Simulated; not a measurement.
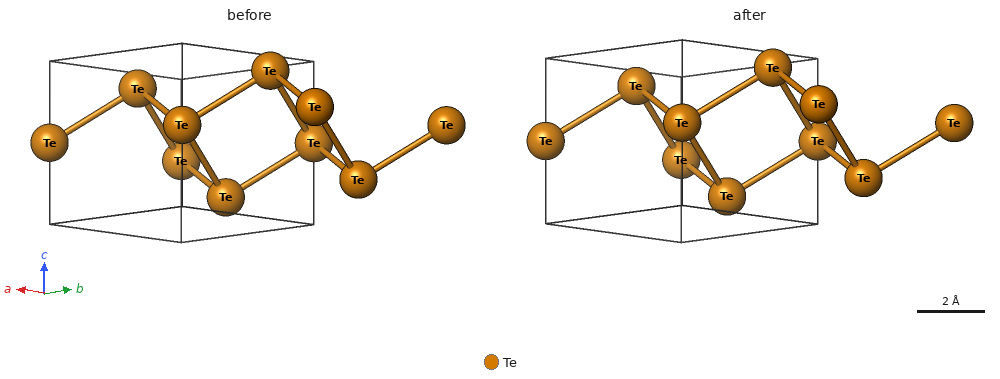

Left: a symmetric starting cell of Te. Right: the same structure after one change, at the same scale. Style: ball-and-stick. Shown: the conventional cell (3 times the calculation's cell), repeated 1 × 2 × 1 with one cell outlined, from a free direction. Lengths and directions refer to the drawn axes.

All numbers below come from DFT PBEsol, scalar-relativistic, plane waves, PAW. (plane-wave cutoff 420 eV; k-point mesh 15 × 15 × 15; occupations gaussian; smearing width 0.1 eV; no spin polarisation)

### What was changed?

The cell is strained by +1.4 % along c and +2.9 % across it (volume +7.5 %), the atoms keeping their fractional coordinates. No relaxation follows. The starting cell wasn't computed here and needn't be at equilibrium, so the pressure needn't be due to the change alone.

### And its effect?

The pressure is −3.9 GPa (not all of it need come from the change, since the unchanged cell can be under pressure at this level too). The principal stresses (compression positive) are −3.1 GPa along c and −4.3 GPa across it. All forces vanish by symmetry. Near-neighbour distances before and after: Te–Te 3.154 → 3.233 Å. The space group stays R-3m (No. 166).

Run time: the PBEsol single point behind this took 13 s (wall time) on one thread (processor not recorded). Launch command: `dft run input.yaml --threads 1 --pin off --max-ram 1331MiB --backend cpu --events-out ev --progress --plain --runs-dir out`. The program was a development build.
